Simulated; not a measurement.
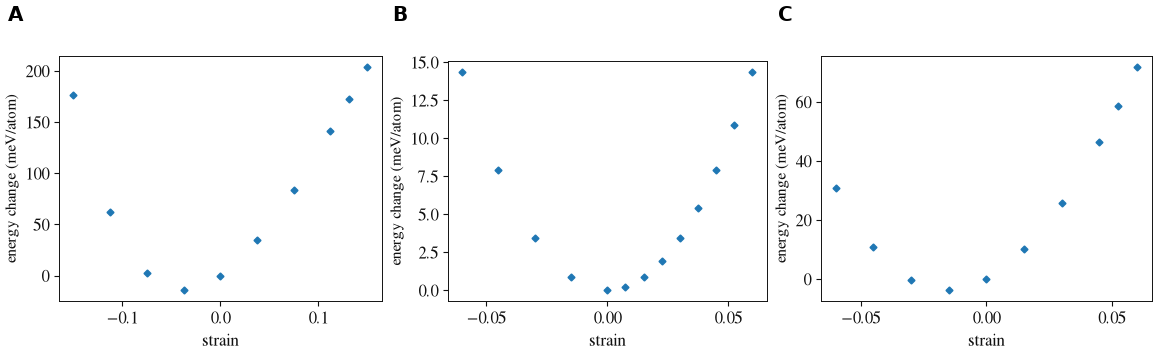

Each panel shows the energy change against strain for one of these solids: Ag, P6_3/mmc (No. 194), 17.8 Å³/atom, strain pattern [0, 0, 1, 0, 0, 0]; Pt, Fm-3m (No. 225), 15.0 Å³/atom, strain pattern [0, 0, 0, 0, 0, 1]; WSe₂, P-6m2 (No. 187), 52.9 Å³/atom, strain pattern [0, 1, 0, 0, 0, 0].

Computed with an electronic-structure code: homogeneous strain of a crystal along one Voigt pattern with engineering shear, fractional coordinates fixed, by plane-wave density functional theory with PAW datasets, free energies less that of the undisturbed cell, pressure positive in compression; scalar-relativistic. Level: PBEsol, no spin polarisation.

Question: Match the panels to the solids.

Answer: A is Ag (energy change from −14 meV/atom to 204 meV/atom); B is Pt (energy change from 0.00 meV/atom to 14.36 meV/atom); C is WSe₂ (energy change from −3.75 meV/atom to 71.79 meV/atom).

For Ag, limits of the calculation: reference crystal is not relaxed.

For Pt, limits of the calculation: reference crystal is not relaxed.

For WSe₂, limits of the calculation: reference crystal is not relaxed.

Run times: 29 of the runs behind this (PBEsol single point) needed 3 to 80 s of wall time each (median 27 s), on 1 to 2 threads of various Intel Xeon processors. The hosts were shared with other jobs. The program was a development build.
